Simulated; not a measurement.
**Single-point calculation of Ag2HgI4**

System: Ag2HgI4 (7 atoms in the cell).
Method: DFT, PBE, plane waves, PAW, no spin polarisation.

The structure derives from an entry of the Crystallography Open Database. The geometry comes from this level: r2SCAN (a point of a series of volumes). It belongs to a series of runs on one base structure; here: volume -8%. Figures and captions count atoms from 1; the log counts them from 0 in places.

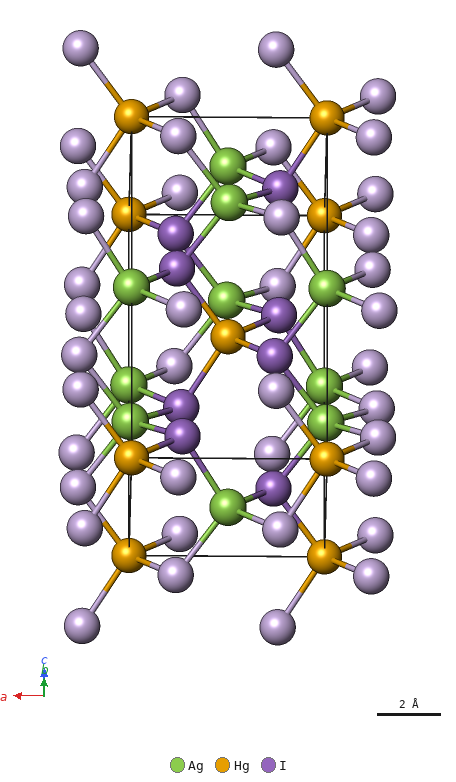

**Figure 1.** The structure as given in the input (ball-and-stick view of the cell 2 times as large as that of the calculation, set on its symmetry axes, seen at an oblique angle; neighbours outside the cell are drawn fainter). An atom can appear more than once, as a periodic image. Near neighbours in the periodic cell (some may lie outside the picture): Ag has 4 I at 2.77 Å; Hg has 4 I at 2.76 Å; I has 2 Ag at 2.77 Å and 1 Hg at 2.76 Å.

**Input**
```yaml
crystal:
  lattice:
    - [-3.125534188, 3.125534188, 6.2963714018]
    - [3.125534188, -3.125534188, 6.2963714018]
    - [3.125534188, 3.125534188, -6.2963714018]
  atoms:
    - { symbol: Ag, position: [0.5, 0.5, 0.0] }
    - { symbol: Ag, position: [0.75, 0.25, 0.5] }
    - { symbol: Hg, position: [0.0, 0.0, 0.0] }
    - { symbol: I, position: [0.3673929145, 0.3954774731, 0.4994038944] }
    - { symbol: I, position: [0.6045225269, 0.1039264213, 0.9719154414] }
    - { symbol: I, position: [0.8960735787, 0.8679890201, 0.5005961056] }
    - { symbol: I, position: [0.1320109799, 0.6326070855, 0.0280845586] }
kpoints:
  mp_grid: { grid: [2, 2, 2] }
hamiltonian:
  xc: pbe
scf:
  occupations: { method: fermi_dirac, width: 0.02 }
  n_extra_bands: 5
output:
  forces: true
  stress: true
  eigenvalues: true
basis:
  ecutwfc: 260
```

Launch command:
```bash
dft run input.yaml --threads 2 --pin off --max-ram 3686MiB --backend cpu --events-out ev --progress --plain --runs-dir out
```

**What the program printed**
```
Warning: basis.ecutwfc = 260 eV is below the records' recommended 420 eV, and the density's cutoff is lower with it unless basis.ecutrho_ratio is high enough to keep the records' density cutoff: compare with a run at a higher cutoff
scf.n_extra_bands = 5 over 63 filled bands (N_el = 126.0): the run solves 68 bands
Engine: dft, aarch64-unknown-linux-gnu
Pseudopotentials: kind: paw
Pseudopotential: Ag, paw, valence charge 19, recommended cutoff 420 eV (normal), Ag.paw
Pseudopotential: Hg, paw, valence charge 20, recommended cutoff 420 eV (normal), Hg.paw
Pseudopotential: I, paw, valence charge 17, recommended cutoff 420 eV (normal), I.paw
Functional definition: PBE
  parameter kappa = 0.804
  parameter beta = 0.06672455060314922
  exchange = pbe_x(kappa = kappa, mu = beta*pi^2/3)
  correlation = pbe_c(beta = beta)
Crystal: 7 atoms, lattice volume = 246.036 Å³
Basis set: ecut = 260 eV, 2373 PW (Γ), exchange–correlation on 90×90×90 points (8 copies of the dense FFT grid, shifted against one another)
Bands: 68, of which v1, the nominal top of the filled ones, is band 63 counted from 1 (62 counted from 0)
Symmetry: 4 space group operations
Space group: I-4 (ITA 82), of the structure as read, at distance tolerance 6.3e-5 Å
k-points: 4 of 8
Non-local potential: Ag, projectors of the file, l = 0: 3, l = 1: 2, l = 2: 2, l = 3: 1
Non-local potential: Hg, projectors of the file, l = 0: 3, l = 1: 2, l = 2: 2, l = 3: 1
Non-local potential: I, projectors of the file, l = 0: 2, l = 1: 2, l = 2: 2, l = 3: 2
PAW form: soft (Blöchl's): semilocal exchange-correlation on the pseudo side does not see the compensation charge
PAW one-centre angular grid: Ag, 590 points (default); XC on 64 Gauss nodes
PAW one-centre angular grid: Hg, 590 points (default); XC on 64 Gauss nodes
PAW one-centre angular grid: I, 590 points (default); XC on 64 Gauss nodes
Initial density: superposition of atomic densities (neutral atoms: chi_scale 0, normalization atom), corrected by the library's trained network
Initial wavefunctions: pseudopotential atomic-orbital guess
Functional: x = pbe(κ = 0.804, μ = 0.2195149727645171), c = pbe(β = 0.06672455060314922)
SCF iter   1: F=—  HF=-59042.892991 eV  |F-HF|=—  |Δ(HF+E_count)|=         —  Δρ=1.41e-2  dr2=2.00e-1  ethr=1.77e-3  ⟨swp⟩=7.0  Hψ=1096  notcnv=0
preconditioner: auto → Resta (q_TF=auto, 2.440 Å⁻¹)  ε∞=5.7  [insulator: Δε(μ)=1.294 eV  Ē_g=8.556 eV  σ=0.020 eV  W_gap=1.00  n_scr=60 (ndim 8)  ℏωp=18.6 eV  f_vac=0.182  D(μ)=0.00/eV (n_scr^D=0)  ε∞_Penn≈5.7]
SCF iter   2: F=—  HF=-59042.803821 eV  |F-HF|=—  |Δ(HF+E_count)|=   8.92e-2  Δρ=4.78e-3  dr2=1.86e-2  ethr=1.59e-4  ⟨swp⟩=2.0  Hψ=600  notcnv=0  defer=4
SCF iter   3: F=—  HF=-59042.805666 eV  |F-HF|=—  |Δ(HF+E_count)|=   1.84e-3  Δρ=1.87e-3  dr2=3.31e-3  ethr=1.48e-5  ⟨swp⟩=2.2  Hψ=537  notcnv=0  defer=4
SCF iter   4: F=—  HF=-59042.806656 eV  |F-HF|=—  |Δ(HF+E_count)|=   9.90e-4  Δρ=3.25e-4  dr2=1.86e-4  ethr=2.63e-6  ⟨swp⟩=2.0  Hψ=536  notcnv=0  defer=4
SCF iter   5: F=—  HF=-59042.806675 eV  |F-HF|=—  |Δ(HF+E_count)|=   1.97e-5  Δρ=5.80e-5  dr2=8.52e-6  ethr=1.48e-7  ⟨swp⟩=2.0  Hψ=365  notcnv=0  defer=4
SCF iter   6: F=—  HF=-59042.806620 eV  |F-HF|=—  |Δ(HF+E_count)|=   5.50e-5  Δρ=1.24e-5  dr2=7.18e-7  ethr=6.76e-9  ⟨swp⟩=2.0  Hψ=393  notcnv=0  defer=4
SCF iter   7: F=—  HF=-59042.806621 eV  |F-HF|=—  |Δ(HF+E_count)|=   9.21e-7  Δρ=6.07e-6  dr2=1.52e-7  ethr=7.94e-11  ⟨swp⟩=10.5  Hψ=1143  notcnv=0
SCF iter   8: F=-59042.806621 eV  HF=-59042.806621 eV  |F-HF|=6.77e-9  |Δ(HF+E_count)|=   1.17e-7  Δρ=1.66e-6  dr2=1.05e-8  ethr=7.94e-11  ⟨swp⟩=4.2  Hψ=930  notcnv=0
SCF 1 converged in 8 iterations: F = -59042.806621 eV  dr2 = 1.05e-8
  greatest PAW one-centre occupation: 1.003 electrons in one spin orbital (limit 2), on the I atom at site 5 (counted from 0), in its partial waves of l = 2
SCF converged after 8 iterations
Free energy (F): -59042.806621 eV
Harris-Foulkes:  -59042.806621 eV  (|F-HF|=6.77e-9)
Internal energy: -59042.806621 eV  (E = F + TS)
E sigma→0 (E₀):  -59042.806621 eV
Fermi energy:    7.510781 eV
--- Per-component energies (eV) ---
  E_band       = -2838.047828
  E_kinetic    = 2452.531143
  E_local      = -18819.236932  (includes V_loc(G=0)·N_el)
  E_nonlocal   = -150.259691
  E_hartree    = 8936.224598
  E_xc         = -1106.978548
  E_vxc        = -1252.104287  (∫ρ·V_xc dr)
  E_paw        = -37013.312361  (= ΣΔE_a)
  E_vpaw       = -2941.459991  (= ΣTr[D̂ρ^β])
  E_aug_tail   = 0.025567  (compensation charges beyond the density's cutoff)
  E_ewald      = -13341.800397
  E_smearing   = -0.000000  (= −TS)
  E_closure    = 0.000000  (closes the sum)
  Σ components = -59042.806621   (vs F -59042.806621, Δ=0.00e0)
--- Forces (eV/Å), atoms counted from 1 ---
  atom   1  Ag    -0.00000000    -0.00000000     0.00000000
  atom   2  Ag    -0.00000000    -0.00000000     0.00000000
  atom   3  Hg     0.00000000     0.00000000     0.00000000
  atom   4  I      0.35352012    -0.11848840     0.35132714
  atom   5  I     -0.11848840    -0.35352012    -0.35132714
  atom   6  I     -0.35352012     0.11848840     0.35132714
  atom   7  I      0.11848840     0.35352012    -0.35132714
  max |Σ_I F_I| component: 2.78e-17 eV/Å
--- Stress (GPa, compression-positive) ---
        4.270623      -0.000000      -0.000000
        0.000000       4.270623       0.000000
       -0.000000       0.000000       4.385391
  P = ⅓ Tr σ = 4.3089 GPa (43.089 kbar)
--- Band table (eV) ---
  k-point 0: bands = ["-108.1070", "-84.0189", "-84.0163", "-56.4357", "-56.4294", "-56.4294", "-47.4557", "-47.4484", "-47.4484", "-47.4340", "-47.4340", "-47.4183", "-38.0323", "-38.0303", "-38.0303", "-38.0286", "-38.0186", "-38.0171", "-38.0171", "-38.0096", "-37.9683", "-37.9683", "-37.9683", "-37.9642", "-37.9161", "-37.9158", "-37.9095", "-37.9095", "-37.9095", "-37.9031", "-37.9031", "-37.8970", "-5.9740", "-5.4407", "-5.4340", "-5.4340", "0.1110", "0.1110", "0.1287", "0.2088", "0.2543", "1.5698", "2.7156", "3.0027", "3.0027", "3.0231", "3.0353", "3.4939", "3.4939", "3.5200", "3.5405", "3.7612", "3.8130", "4.3044", "4.5470", "4.5470", "4.7020", "5.1548", "5.1548", "5.2929", "6.7874", "6.8420", "6.8420", "8.1651", "10.4382", "10.6350", "11.4335", "12.1597"]
  k-point 1: bands = ["-108.1068", "-84.0188", "-84.0162", "-56.4334", "-56.4296", "-56.4267", "-47.4539", "-47.4485", "-47.4456", "-47.4343", "-47.4319", "-47.4157", "-38.0309", "-38.0291", "-38.0234", "-38.0220", "-38.0145", "-38.0117", "-38.0096", "-38.0073", "-37.9684", "-37.9651", "-37.9645", "-37.9627", "-37.9111", "-37.9106", "-37.9067", "-37.9048", "-37.9028", "-37.9002", "-37.8968", "-37.8952", "-5.6184", "-5.5683", "-5.5565", "-5.5445", "0.0676", "0.1194", "0.1226", "0.2425", "0.2878", "1.5811", "2.7221", "2.7293", "2.8170", "2.9796", "3.1323", "3.2275", "3.3017", "3.5013", "3.6139", "3.6605", "3.7693", "3.9334", "4.4707", "4.9727", "5.0447", "5.8216", "5.9708", "6.1467", "6.2456", "6.2926", "6.3375", "8.5369", "10.3643", "10.6645", "12.3481", "12.4672"]
  k-point 2: bands = ["-108.1067", "-84.0187", "-84.0161", "-56.4351", "-56.4263", "-56.4263", "-47.4551", "-47.4462", "-47.4456", "-47.4313", "-47.4312", "-47.4171", "-38.0305", "-38.0268", "-38.0232", "-38.0197", "-38.0134", "-38.0113", "-38.0084", "-38.0072", "-37.9678", "-37.9652", "-37.9636", "-37.9615", "-37.9137", "-37.9121", "-37.9063", "-37.9043", "-37.9024", "-37.8964", "-37.8913", "-37.8893", "-5.7046", "-5.6440", "-5.4809", "-5.4676", "0.0395", "0.0920", "0.1428", "0.2350", "0.2762", "1.6840", "2.7807", "2.8213", "2.8423", "2.9459", "3.1461", "3.3475", "3.4679", "3.5543", "3.6579", "3.8302", "3.8601", "4.1745", "4.4618", "4.8298", "5.1598", "5.3065", "5.5431", "5.6619", "5.8499", "6.0451", "6.3471", "9.2380", "11.0003", "11.4826", "11.7013", "12.2048"]
  k-point 3: bands = ["-108.1066", "-84.0187", "-84.0161", "-56.4349", "-56.4257", "-56.4257", "-47.4548", "-47.4450", "-47.4450", "-47.4307", "-47.4307", "-47.4173", "-38.0271", "-38.0238", "-38.0238", "-38.0222", "-38.0127", "-38.0108", "-38.0094", "-38.0094", "-37.9611", "-37.9596", "-37.9589", "-37.9589", "-37.9134", "-37.9050", "-37.9050", "-37.9049", "-37.9018", "-37.8948", "-37.8934", "-37.8934", "-5.7230", "-5.7109", "-5.4317", "-5.4317", "0.0686", "0.1003", "0.1003", "0.2113", "0.2539", "1.4890", "2.7523", "2.7995", "3.0183", "3.0183", "3.0920", "3.3189", "3.3189", "3.7185", "3.7356", "3.8529", "4.2122", "4.4807", "4.6661", "4.8710", "4.8710", "5.4623", "5.6821", "5.8228", "5.8228", "6.0633", "6.0633", "8.9494", "10.5849", "10.6406", "10.6406", "10.7724"]
```

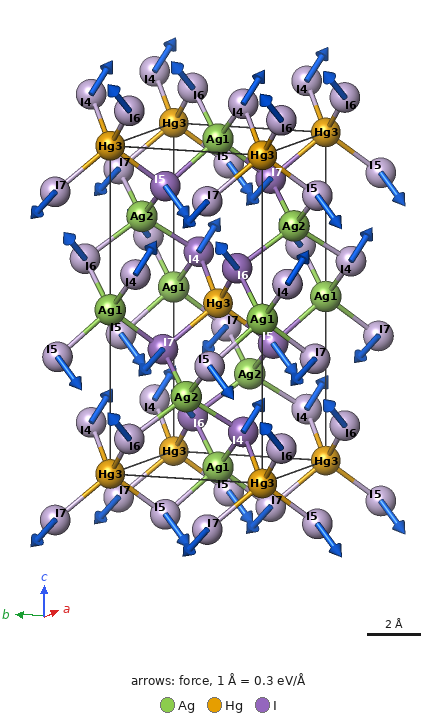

**Figure 2.** Forces on the atoms as blue arrows (ball-and-stick view of the cell 2 times as large as that of the calculation, set on its symmetry axes, seen at an oblique angle; neighbours outside the cell are drawn fainter; atoms are numbered from 1 in the order of the input). The largest act on all 4 I atoms (0.51 eV/Å). 

**Key numbers**

| quantity | value |
| --- | --- |
| outcome | converged |
| space group (tolerance 0.01 Å) | I-4 (82) |
| electrons treated | 126 |
| free energy | −59042.8066 eV |
| Fermi energy | 7.511 eV |
| gap on the k-point mesh | 1.32 eV |
| pressure | 4.31 GPa |
| largest force (length of the vector) | 0.512 eV/Å |
| hardware | 2 threads of Arm Neoverse V1, 24 GiB of memory available, shared host |
| wall time | 1.6 s (CPU time 3 s) |
| peak memory | 0.44 GiB |

**Notes**

Warnings of the run: the cutoff is below the recommended one. So coarse a mesh can miss the band edges, so the true gap of this method can be much smaller, or zero. Spin–orbit coupling is left out, which matters for Hg. The k-point mesh is coarse for a cell of this size, so the results may not be converged.
